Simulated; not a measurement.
## Run report: Al₂Ru, single-point calculation

- system: Al₂Ru (slab, 15 atoms in the cell)
- method: DFT, PBE, plane waves, PAW, no spin polarisation

The structure derives from a Materials Project entry. Some settings of this run were made unusual or wrong on purpose. Figures and captions count atoms from 1; the log counts them from 0 in places.

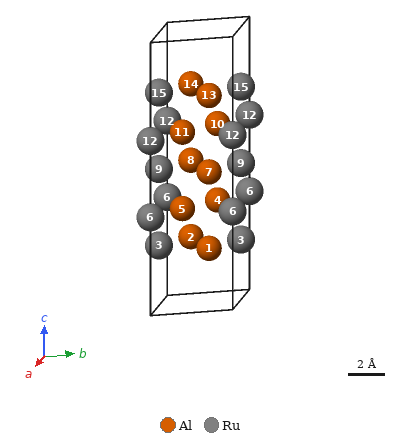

*The structure as given in the input (spheres-only view of the cell of the calculation, with the vacuum cut short, seen slightly off an axis; atoms are numbered from 1 in the order of the input). An atom can appear more than once, as a periodic image.*

Outcome

```tsv
quantity	value
outcome	converged
electrons treated	110
free energy	−25059.2235 eV
Fermi energy	146.416 eV
gap on the k-point mesh	none (metallic)
largest force (length of the vector)	1484.650 eV/Å
hardware	2 threads of Intel Xeon @ 2.50GHz (Skylake/Cascade Lake), 189 GiB of memory available, shared host
wall time	14 s (CPU time 15 s)
peak memory	0.31 GiB
```

Diagnosis

This input holds a deliberate fault: a cutoff far too low (`basis.ecutwfc`). The plane-wave basis is far from complete, so energies, forces and above all the stress are wrong. The program still converged; that alone doesn't make its numbers results for the intended system. Notes on the run: the cutoff is below the recommended one; the k-point mesh lowers the symmetry that the run can use; the density in the vacuum is higher than it should be, so vacuum levels may be off.

The input
```yaml
crystal:
  lattice:
    - [4.4543674365, 0.0, 0.0]
    - [-2.2271837183, 4.2372364866, 0.0]
    - [0.0, 0.0, 23.9087348731]
  atoms:
    - { symbol: Al, position: [0.8406423933, 0.6812847865, 0.3136928842] }
    - { symbol: Al, position: [0.1593576067, 0.3187152135, 0.3136928842] }
    - { symbol: Ru, position: [0.5, 0.0, 0.3136928842] }
    - { symbol: Al, position: [0.3406423933, 0.6812847865, 0.4068464421] }
    - { symbol: Al, position: [0.6593576067, 0.3187152135, 0.4068464421] }
    - { symbol: Ru, position: [0.0, 0.0, 0.4068464421] }
    - { symbol: Al, position: [0.8406423933, 0.6812847865, 0.5] }
    - { symbol: Al, position: [0.1593576067, 0.3187152135, 0.5] }
    - { symbol: Ru, position: [0.5, 0.0, 0.5] }
    - { symbol: Al, position: [0.3406423933, 0.6812847865, 0.5931535579] }
    - { symbol: Al, position: [0.6593576067, 0.3187152135, 0.5931535579] }
    - { symbol: Ru, position: [0.0, 0.0, 0.5931535579] }
    - { symbol: Al, position: [0.8406423933, 0.6812847865, 0.6863071158] }
    - { symbol: Al, position: [0.1593576067, 0.3187152135, 0.6863071158] }
    - { symbol: Ru, position: [0.5, 0.0, 0.6863071158] }
basis:
  ecutwfc: "20 eV"
kpoints:
  mp_grid: { grid: [9, 8, 1] }
hamiltonian:
  xc: pbe
scf:
  occupations: { method: gaussian, width: 0.1 }
  max_iter: 100
output:
  forces: true
  eigenvalues: true
  stress: true
efield:
  axis: 3
  dipole_correction: true
  ramp_width: 0.04
```

Command:
```bash
dft run input.yaml --threads 2 --pin off --max-ram 5120MiB --backend cpu --events-out ev --progress --plain --runs-dir out
```

What the program printed
```
Warning: basis.ecutwfc = 20 eV is below the records' recommended 420 eV, and the density's cutoff is lower with it unless basis.ecutrho_ratio is high enough to keep the records' density cutoff: compare with a run at a higher cutoff
Warning: crystal.symmetry: narrowed to the stabiliser of the k-point mesh — unitary ops 4 → 2; excluded 2 operations that carry a point of the 9×8×1 mesh (shift [0, 0, 0]) off the mesh (the run samples exactly the mesh kpoints.mp_grid names, as under crystal.symmetry.detect: false, and its converged state has the mesh's symmetry, not the crystal's; ε∞, the Born charges and the force constants of a linear response (`dielectric:` by the response, `phonons.method: dfpt`) are averaged over those of the crystal's operations that the state keeps within a tolerance, where `mesh_tensors`, `unaveraged_element` or `gamma_mean_max_change_ev_ang2` stands beside them; a row that `dielectric.field_direction` solves alone is averaged likewise, with nothing beside; a Γ-centred mesh of equal divisions is mapped onto itself by every operation and keeps the whole group, as does a half-shifted one under kpoints.further_shifts: images)
Engine: dft, x86_64-unknown-linux-gnu
Pseudopotentials: kind: paw
Pseudopotential: Al, paw, valence charge 3, recommended cutoff 420 eV (normal), Al.paw
Pseudopotential: Ru, paw, valence charge 16, recommended cutoff 420 eV (normal), Ru.paw
Functional definition: PBE
  parameter kappa = 0.804
  parameter beta = 0.06672455060314922
  exchange = pbe_x(kappa = kappa, mu = beta*pi^2/3)
  correlation = pbe_c(beta = beta)
Crystal: 15 atoms, lattice volume = 451.258 Å³
Basis set: ecut = 20 eV, 95 PW (Γ), exchange–correlation on 16×16×72 points (8 copies of the dense FFT grid, shifted against one another)
Bands: 70, of which v1, the nominal top of the filled ones, is band 55 counted from 1 (54 counted from 0)
Symmetry: 2 space group operations
k-points: 37 of 72
Non-local potential: Al, projectors of the file, l = 0: 2, l = 1: 2, l = 2: 1
Non-local potential: Ru, projectors of the file, l = 0: 3, l = 1: 2, l = 2: 2, l = 3: 1
PAW form: soft (Blöchl's): semilocal exchange-correlation on the pseudo side does not see the compensation charge
PAW one-centre angular grid: Al, 110 points (default); XC on 64 Gauss nodes
PAW one-centre angular grid: Ru, 590 points (default); XC on 64 Gauss nodes
Initial density: superposition of atomic densities (neutral atoms: chi_scale 0, normalization atom), corrected by the library's trained network
Initial wavefunctions: pseudopotential atomic-orbital guess
Functional: x = pbe(κ = 0.804, μ = 0.2195149727645171), c = pbe(β = 0.06672455060314922)
SCF iter   1: F=—  HF=-32578.371200 eV  |F-HF|=—  |Δ(HF+E_count)|=         —  Δρ=7.57e-1  dr2=1.27e4  ethr=1.77e-3  p=0.000 e·Å  D=1.58e-13 V/Å  ΔV_dip=-0.00 eV  dr2_dipole=8.37e-22  V_vac-E_F(+/−)=-5.94/-5.94 eV  ⟨swp⟩=1.0  Hψ=3392  notcnv=0
efield: sawtooth ramp at fractional position 0.9800 (placed from the atoms, in the widest stretch of the axis that holds none; the zero of the levels goes with the place), width 0.0400; the density the first Hamiltonian is built on has a dipole p = 0.000 e·Å; the dipole correction subtracts the counter field D = 1.58e-13 V/Å, which shifts the + side's vacuum level by -0.00 eV against the − side's; the planar-averaged density in the ramp window peaks in size at 4.2e-3 e/Å³
preconditioner: auto → LDOS  [metal: Δε(μ)=0.041 eV  Ē_g=10.731 eV  σ=0.100 eV  W_gap=0.22  n_scr=82 (ndim 8)  ℏωp=17.5 eV  f_vac=0.342  D(μ)=6.67/eV (n_scr^D=34)  β→1.0]
SCF iter   2: F=—  HF=-27805.664579 eV  |F-HF|=—  |Δ(HF+E_count)|=    4.77e3  Δρ=9.96e-2  dr2=3.45e3  ethr=1.77e-3  p=0.000 e·Å  D=1.33e-7 V/Å  ΔV_dip=-0.00 eV  dr2_dipole=3.11e-11  V_vac-E_F(+/−)=-2.87/-2.48 eV  ⟨swp⟩=4.4  Hψ=8910  notcnv=0  defer=220
SCF iter   3: F=—  HF=-25325.263855 eV  |F-HF|=—  |Δ(HF+E_count)|=    2.48e3  Δρ=2.96e-2  dr2=2.87e2  ethr=1.77e-3  p=-0.000 e·Å  D=-1.77e-5 V/Å  ΔV_dip=0.00 eV  dr2_dipole=6.64e-9  V_vac-E_F(+/−)=9.45/9.66 eV  ⟨swp⟩=6.5  Hψ=11231  notcnv=0  defer=304
SCF iter   4: F=—  HF=-25098.252389 eV  |F-HF|=—  |Δ(HF+E_count)|=    2.27e2  Δρ=1.93e-2  dr2=5.12e1  ethr=1.77e-3  p=-0.000 e·Å  D=-1.07e-5 V/Å  ΔV_dip=0.00 eV  dr2_dipole=9.88e-11  V_vac-E_F(+/−)=23.88/24.13 eV  ⟨swp⟩=4.2  Hψ=5886  notcnv=0  defer=327
SCF iter   5: F=—  HF=-25063.839883 eV  |F-HF|=—  |Δ(HF+E_count)|=    3.44e1  Δρ=8.96e-3  dr2=6.44e0  ethr=1.77e-3  p=-0.000 e·Å  D=-1.98e-6 V/Å  ΔV_dip=0.00 eV  dr2_dipole=5.33e-10  V_vac-E_F(+/−)=40.04/41.95 eV  ⟨swp⟩=3.0  Hψ=4590  notcnv=0  defer=322
SCF iter   6: F=—  HF=-25058.541638 eV  |F-HF|=—  |Δ(HF+E_count)|=    5.30e0  Δρ=4.52e-4  dr2=5.08e-3  ethr=1.77e-3  p=0.000 e·Å  D=1.88e-6 V/Å  ΔV_dip=-0.00 eV  dr2_dipole=2.87e-10  V_vac-E_F(+/−)=49.14/51.88 eV  ⟨swp⟩=2.1  Hψ=3984  notcnv=0  defer=320
SCF iter   7: F=—  HF=-25058.538368 eV  |F-HF|=—  |Δ(HF+E_count)|=   3.27e-3  Δρ=9.34e-5  dr2=1.70e-4  ethr=4.62e-6  p=0.000 e·Å  D=1.17e-6 V/Å  ΔV_dip=-0.00 eV  dr2_dipole=1.17e-10  V_vac-E_F(+/−)=48.95/51.64 eV  ⟨swp⟩=2.0  Hψ=3387  notcnv=0  defer=322
SCF iter   8: F=—  HF=-25058.538268 eV  |F-HF|=—  |Δ(HF+E_count)|=   1.00e-4  Δρ=1.40e-5  dr2=6.71e-6  ethr=1.55e-7  p=0.000 e·Å  D=6.29e-7 V/Å  ΔV_dip=-0.00 eV  dr2_dipole=2.82e-11  V_vac-E_F(+/−)=48.96/51.65 eV  ⟨swp⟩=1.4  Hψ=2271  notcnv=0  defer=322
SCF iter   9: F=—  HF=-25059.223466 eV  |F-HF|=—  |Δ(HF+E_count)|=   6.85e-1  Δρ=4.41e-6  dr2=1.56e-7  ethr=6.10e-9  p=0.000 e·Å  D=3.24e-7 V/Å  ΔV_dip=-0.00 eV  dr2_dipole=2.47e-12  V_vac-E_F(+/−)=48.96/51.66 eV  ⟨swp⟩=2.9  Hψ=4454  notcnv=0  defer=321
SCF iter  10: F=-25059.223469 eV  HF=-25059.223469 eV  |F-HF|=4.33e-9  |Δ(HF+E_count)|=   2.83e-6  Δρ=7.60e-7  dr2=8.95e-9  ethr=9.09e-11  p=0.000 e·Å  D=1.58e-7 V/Å  ΔV_dip=-0.00 eV  dr2_dipole=1.05e-13  V_vac-E_F(+/−)=48.96/51.66 eV  ⟨swp⟩=11.7  Hψ=9406  notcnv=0
the search or the solves at the SCF's close seem to have found levels that the self-consistency loop had missed (the run counts 2). By its estimate they hold under 1e-12 electrons; where the run keeps them, the occupations were computed again with them
WARN: efield: at this solve's end the planar-averaged density reaches 1.69e-2 e/Å³ inside the ramp window [0.9382, 0.0618] (bound 1e-5 e/Å³); the window's nearer edge stands 6.02 Å from this solve's nearest atom along the axis. Its work functions, free energy, forces, stress, dipole, levels and responses can be off, and this figure does not tell by how much. The cell may have no vacuum along `efield.axis`. A short vacuum, a low `basis.ecutwfc` or `basis.ecutrho_ratio` and negative occupations (`scf.occupations.method`) can put density there. See the manual's quickstart, § The vacuum guard
SCF 1 converged in 10 iterations: F = -25059.223469 eV  dr2 = 8.95e-9
  greatest PAW one-centre occupation: 0.783 electrons in one spin orbital (limit 2), on the Ru atom at site 14 (counted from 0), in its partial waves of l = 0
```

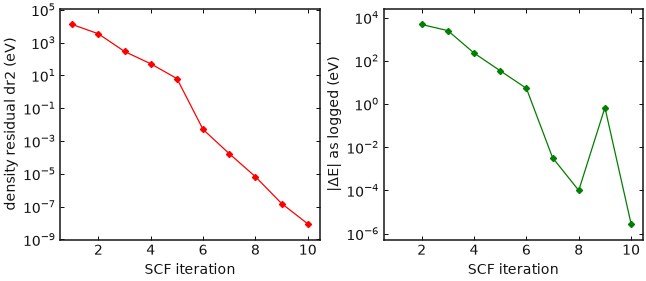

*Convergence of the self-consistent field: density residual dr2 and size of the energy change against the SCF iteration.*

The residual falls at every step.

```
SCF converged after 10 iterations
Free energy (F): -25059.223469 eV
Harris-Foulkes:  -25059.223469 eV  (|F-HF|=4.33e-9)
Internal energy: -25059.218754 eV  (E = F + TS)
E sigma→0 (E₀):  -25059.221111 eV
Entropy (-TS):   -0.004715 eV (-0.314 meV/atom)
Fermi energy:    146.415568 eV
Dipole field:    D = -0.000000 V/Å  (p = -0.000000 e·Å, saw-weighted, corrected)
Work function:   Φ+ = 48.9619 eV (in doubt: plateau slope 6.3e0 eV/Å)   Φ− = 51.6586 eV (in doubt: plateau slope 4.1e0 eV/Å)
Levels:          The Fermi level and band energies are counted from a zero that moves with the ramp; work functions are not
Vacuum region:   at the solve's end the planar-averaged density reaches 1.69e-2 e/Å³ inside the ramp window [0.9382, 0.0618] (bound 1e-5 e/Å³)
--- Per-component energies (eV) ---
  E_band       = -12391.526445
  E_kinetic    = 1283.612540
  E_local      = -45973.874136  (includes V_loc(G=0)·N_el)
  E_nonlocal   = 562.206622
  E_hartree    = 16556.011404
  E_xc         = -1150.219892
  E_vxc        = -1230.138370  (∫ρ·V_xc dr)
  E_paw        = -21176.010808  (= ΣΔE_a)
  E_vpaw       = -145.928729  (= ΣTr[D̂ρ^β])
  E_aug_tail   = 0.569070  (compensation charges beyond the density's cutoff)
  E_efield     = 0.000000  (sawtooth field / dipole correction)
  E_vefield    = 0.000000  (∫n·V_field dr)
  E_ewald      = 24838.486446
  E_smearing   = -0.004715  (= −TS)
  E_closure    = 0.000000  (closes the sum)
  Σ components = -25059.223469   (vs F -25059.223469, Δ=0.00e0)
--- Forces (eV/Å), atoms counted from 1 ---
  atom   1  Al     0.02173586   -39.89689620  -280.42896823
  atom   2  Al    -0.02173586    39.89689620  -280.42896823
  atom   3  Ru     0.00000000     0.00000000 -1484.65005497
  atom   4  Al     0.04752758   -60.56309224  -139.68954164
  atom   5  Al    -0.04752758    60.56309224  -139.68954164
  atom   6  Ru     0.00000000     0.00000000  -765.91225551
  atom   7  Al     0.05194442   -60.75710955     0.00000033
  atom   8  Al    -0.05194442    60.75710955     0.00000033
  atom   9  Ru     0.00000000     0.00000000     0.00000207
  atom  10  Al     0.04752758   -60.56309222   139.68954218
  atom  11  Al    -0.04752758    60.56309222   139.68954218
  atom  12  Ru     0.00000000     0.00000000   765.91225862
  atom  13  Al     0.02173586   -39.89689622   280.42896834
  atom  14  Al    -0.02173586    39.89689622   280.42896834
  atom  15  Ru     0.00000000     0.00000000  1484.65005559
  max |Σ_I F_I| component: 7.78e-6 eV/Å
--- Stress (GPa, compression-positive) ---
     1044.134887      -0.171351       0.000000
       -0.171351     468.485157       0.000000
        0.000000       0.000000   -1835.296213
  P = ⅓ Tr σ = -107.5587 GPa (-1075.587 kbar)
--- Band table (eV; the first three rows and the last of 37) ---
  k-point 0: bands = ["-364.9021", "-324.4232", "-320.1631", "-304.0655", "-287.9970", "-281.9320", "-281.8363", "-276.2877", "-260.4528", "-259.2121", "-259.0188", "-255.6086", "-245.3923", "-241.7090", "-234.4519", "-228.4983", "-228.4688", "-223.1242", "-221.9233", "-212.3057", "-203.2317", "-196.7983", "-188.5558", "-184.2465", "-179.6034", "-166.5457", "-161.2806", "-155.4515", "-141.4040", "-141.0944", "-121.3752", "-115.2371", "-104.5790", "-88.1868", "-74.1004", "-60.7941", "-59.8022", "-51.2647", "-28.4981", "-22.7074", "-7.0469", "1.6301", "5.4721", "12.3133", "48.9272", "66.8990", "68.6727", "74.0421", "77.3954", "79.0388", "79.9365", "117.6799", "129.4173", "131.1058", "131.4964", "133.9476", "135.0082", "136.3171", "150.1539", "165.5991", "165.9725", "166.8432", "167.0333", "167.9774", "168.3732", "168.7320", "180.2165", "184.1089", "184.1488", "185.1809"]
  k-point 1: bands = ["-362.7841", "-322.9362", "-317.0871", "-302.3747", "-286.8558", "-281.8093", "-277.7743", "-271.9963", "-259.3978", "-258.5788", "-258.0258", "-255.5979", "-243.5162", "-230.5458", "-229.3005", "-224.9949", "-224.3776", "-222.2411", "-219.0698", "-205.6671", "-195.9923", "-186.3706", "-182.1974", "-181.6881", "-171.9792", "-167.0339", "-148.2155", "-145.9815", "-115.9681", "-111.9782", "-110.7072", "-99.3563", "-98.8727", "-77.4049", "-68.9475", "-33.5802", "-25.2548", "-22.7314", "-14.7656", "-14.2975", "-2.2144", "6.1368", "63.0080", "63.3951", "71.0429", "72.4447", "72.6081", "74.5300", "75.0250", "119.1347", "127.4388", "131.7045", "133.0197", "135.7820", "138.8983", "139.3402", "150.4557", "160.0538", "166.2706", "166.6978", "168.8626", "173.0591", "173.8576", "173.8877", "178.3698", "180.3471", "184.4266", "184.6507", "188.1659", "189.5041"]
  k-point 2: bands = ["-362.6948", "-322.8207", "-316.9219", "-302.1254", "-286.8311", "-281.9261", "-277.7257", "-271.8997", "-258.9403", "-258.2431", "-257.9749", "-254.9514", "-243.4936", "-230.7008", "-228.7037", "-224.5911", "-224.1697", "-223.0954", "-217.8255", "-204.5144", "-196.1728", "-185.8787", "-182.4665", "-181.2946", "-170.9165", "-167.4257", "-148.1113", "-146.4403", "-116.9614", "-110.9288", "-109.4868", "-99.3119", "-97.0014", "-78.6811", "-69.0238", "-32.2302", "-24.0079", "-23.2728", "-14.8875", "-12.7723", "-3.6874", "6.2961", "63.2646", "64.7023", "71.0906", "71.9641", "72.4586", "74.9214", "76.1883", "119.5006", "125.7537", "131.0734", "132.3668", "137.5782", "140.3354", "141.4456", "150.8476", "158.3577", "165.6229", "166.0437", "169.2574", "174.7685", "175.3274", "176.0568", "176.6698", "180.7390", "183.7731", "183.9962", "187.8030", "188.5586"]
  k-point 36: bands = ["-362.2532", "-324.4517", "-318.3104", "-300.8141", "-286.4140", "-285.1604", "-272.2688", "-264.5694", "-257.7918", "-254.5878", "-251.7647", "-245.8904", "-241.4762", "-240.9869", "-229.0215", "-226.0664", "-222.5717", "-214.9616", "-210.8318", "-209.0010", "-200.7686", "-197.0292", "-175.9372", "-174.5631", "-173.7062", "-163.5913", "-149.2952", "-125.2394", "-123.4923", "-117.9356", "-116.0111", "-107.1768", "-101.1271", "-82.2111", "-71.8949", "-63.7370", "-57.7890", "-26.0108", "-22.0028", "-18.4676", "7.1900", "8.4828", "52.2391", "55.9124", "58.2073", "62.2571", "62.7726", "66.4064", "71.0771", "76.3705", "77.4401", "120.4112", "122.7640", "127.9379", "132.1511", "138.9213", "151.9016", "156.8896", "156.9392", "159.3453", "166.0808", "168.7600", "168.9883", "169.4023", "170.3678", "174.4243", "175.5861", "177.3252", "181.7950", "184.1088"]
```
